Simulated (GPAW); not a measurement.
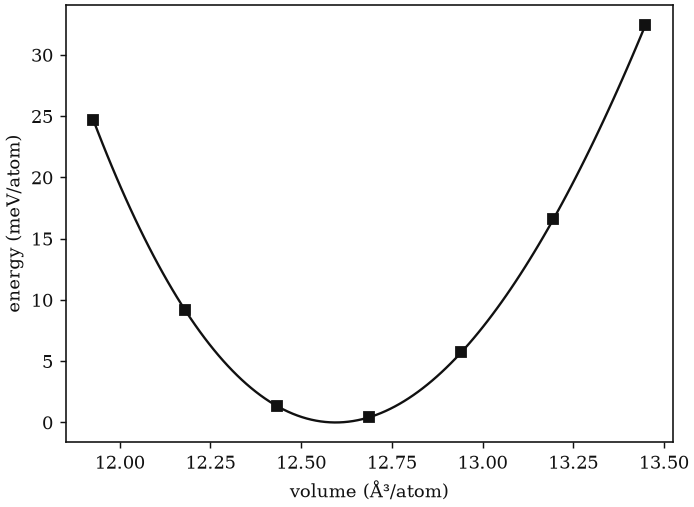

Plotted: energy against volume.

Computed with GPAW 26.7.0: PAW DFT in plane waves, on a grid or in atomic orbitals, no spin polarisation; energies at scaled volumes of the given cell, shape and fractions fixed, counted from the fit's minimum, third-order Birch-Murnaghan fit. Level: PBEsol with D3.

**For which of these solids was it computed?**
A. Bi, Im-3m (No. 229)
B. HgS, F-43m (No. 216)
C. KTaO₃, Pm-3m (No. 221)

C, KTaO₃: energy from 0.41 meV/atom to 32.45 meV/atom, V0 12.6 Å³/atom, B0 202 GPa. The others give: HgS, energy from 0.35 meV/atom to 23.63 meV/atom, V0 24.75 Å³/atom, B0 66.6 GPa; Bi, energy from 0.03 meV/atom to 69.12 meV/atom, V0 29.33 Å³/atom, B0 59.9 GPa.

For Bi, limits of the calculation: the fit and the printed pressures may not fully agree, or the minimum may lie near the end of the range; spin-orbit coupling left out, heavy elements.

For HgS, limits of the calculation: spin-orbit coupling left out, heavy elements.

Run times: 3 timed runs behind this (PBEsol+D3 equation of state) needed 44 s to 2.8 min of wall time each, on one thread of Arm Neoverse V2 or Intel Xeon 6975P-C (Granite Rapids). The hosts were shared, so the times are rough.
